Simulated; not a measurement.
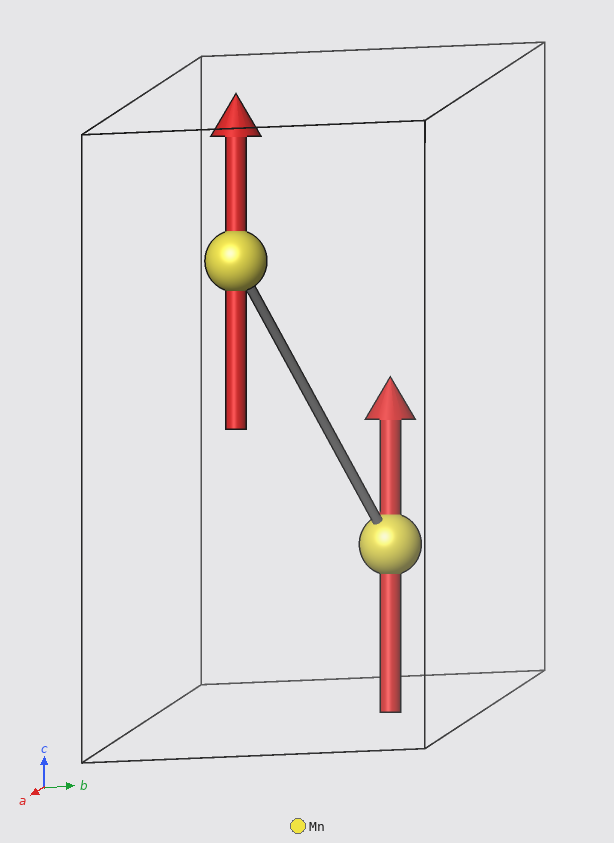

We look at a ball-and-stick model of the crystal slightly off an axis. The frame is the simulation cell; atoms at its boundary are shown with their periodic copies. Arrows are the site magnetic moments above 0.25 μB; longer means larger, and red and blue are up and down (without spin-orbit coupling the axis itself is arbitrary).

This is the state reached for Mn. Setup: DFT PBE, scalar-relativistic, plane waves, PAW; E_cut = 420 eV, an 18×18×8 mesh of k-points, Gaussian smearing of 0.1 eV, collinear spins.

Describe the magnetic state.

Ferromagnetic (within this cell). Site moments: 2 Mn +4.1 μB. The net spin moment of the whole cell is 8.2 μB.

The structure comes from a structure as deposited in the Crystallography Open Database, with elements exchanged, so it need not be a known form of the compound. The cell was then strained or its atoms displaced on purpose. It was run through an electronic-structure code as a DFT input.

At this level of theory the cell isn't at rest (stretched, at -14 GPa), so its distances can differ from those at equilibrium, the more so the softer the solid, and its magnetic state may change on relaxation.

Run time: the PBE single point behind this (2 atoms in its input) took 52 s of wall time on one thread (processor not recorded). Launch command: `dft run input.yaml --threads 1 --pin off --max-ram 1331MiB --backend cpu --events-out ev --progress --plain --runs-dir out`. The program was a development build.
